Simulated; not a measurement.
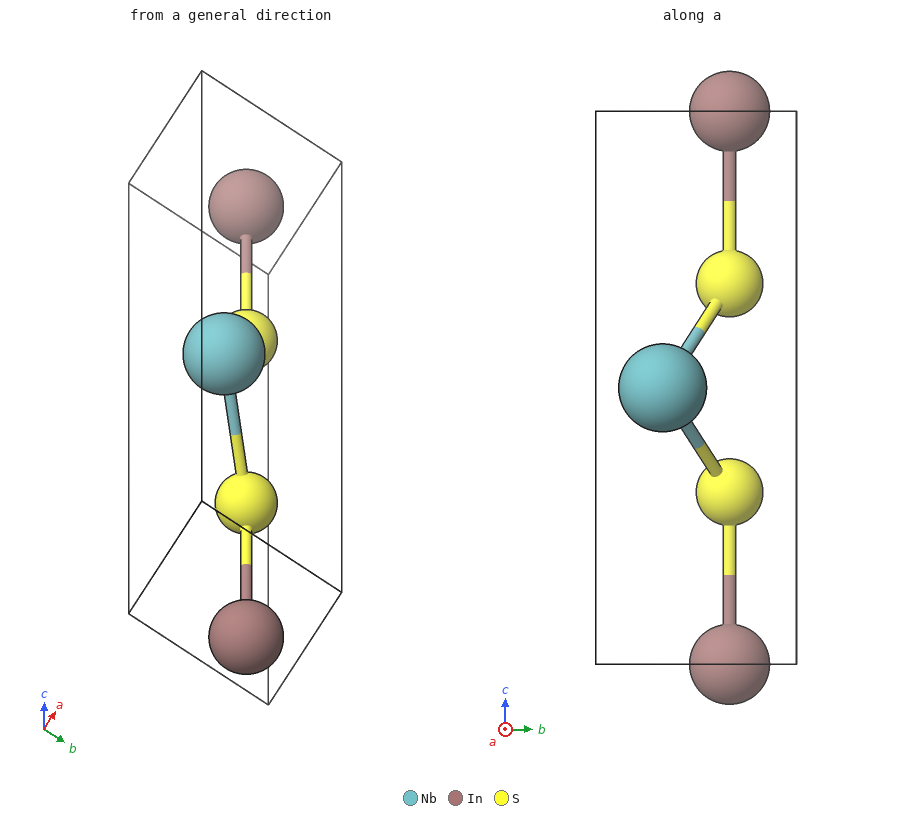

The image is a ball-and-stick drawing of a crystal, viewed from a general direction and along the a axis. The frame is the conventional unit cell; atoms at its boundary are shown with their periodic copies.

**What is the chemical formula?**

NbInS$_{2}$. The cell holds 1 Nb, 1 In, 2 S, counting shared atoms by their share.

**Identify the Bravais lattice.**

Primitive hexagonal.

**Identify the space group.**

P-6m2 (No. 187), with Nb on 1f, In on 1c and S on 2h.

**Is the bonded network molecular, chain-like, layered or three-dimensional?**

The bonds build a three-dimensional framework.

Starting structure: a structure listed in the Materials Project. The cell was then strained or its atoms displaced on purpose. A calculation with the program used it as input.

At this level of theory the cell isn't at rest (force components up to 0.6 eV/Å), so its distances can differ from those at equilibrium, the more so the softer the solid.

Timing: the PBEsol single point behind this (4 atoms in its input) took 13 s of wall time on one thread (processor not recorded). The program was a development build.
